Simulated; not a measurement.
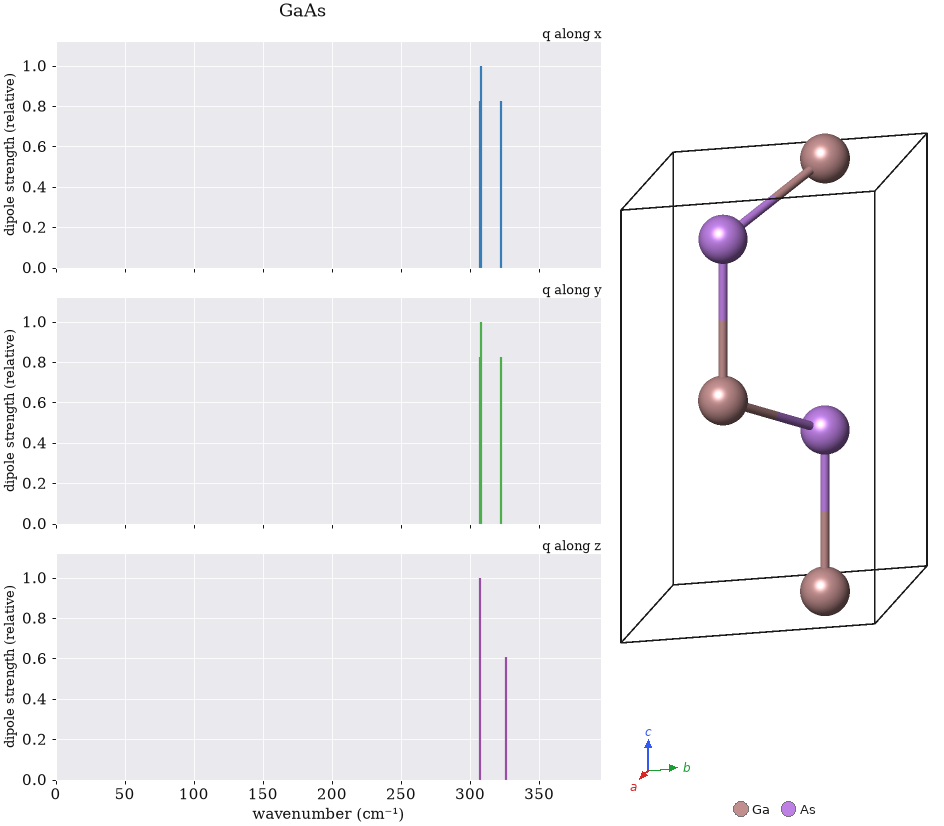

The figure shows the polar optical modes, transverse and longitudinal, for each direction of approach to the zone centre for GaAs, space group P6_3mc (No. 186). Each panel is scaled to its strongest line. The conventional cell is drawn beside the plot.

Structure:
```
CELL_PARAMETERS angstrom
3.82472 0.00000 0.00000
-1.91236 3.31230 0.00000
0.00000 0.00000 6.32862
ATOMIC_POSITIONS crystal
Ga 0.33333 0.66667 0.00071
Ga 0.66667 0.33333 0.50071
As 0.33333 0.66667 0.37329
As 0.66667 0.33333 0.87329
```

How it was computed, with an electronic-structure code: optical phonons of an insulator on the approach to the zone centre along x, y and z with the field of polar modes, imaginary frequencies are negative; plane waves with PAW datasets. Level: PBE, no spin polarisation.

wave cutoff 420 eV; k mesh 12×12×6; occupations fixed; pressure 15 GPa.

### Where do the polar lines stronger than 2 % of the strongest lie for each direction?

Along x the polar lines lie at 307.1, 308.1, 322.6 cm⁻¹; along y the polar lines lie at 307.1, 308.1, 322.6 cm⁻¹; along z the polar lines lie at 307.1, 325.8 cm⁻¹.

Caveats: response not fully shown to be converged on the k mesh.

The PBE phonon run behind this took 6.4 min of wall time on one thread of AMD EPYC 9R45 (Zen 5), with a peak memory of 2.7 GiB. Command: `dft run input.yaml --threads 1 --pin off --max-ram 3072MiB --backend cpu --events-out ev --progress --plain --runs-dir out`. The host was shared with other jobs. The program was a development build.
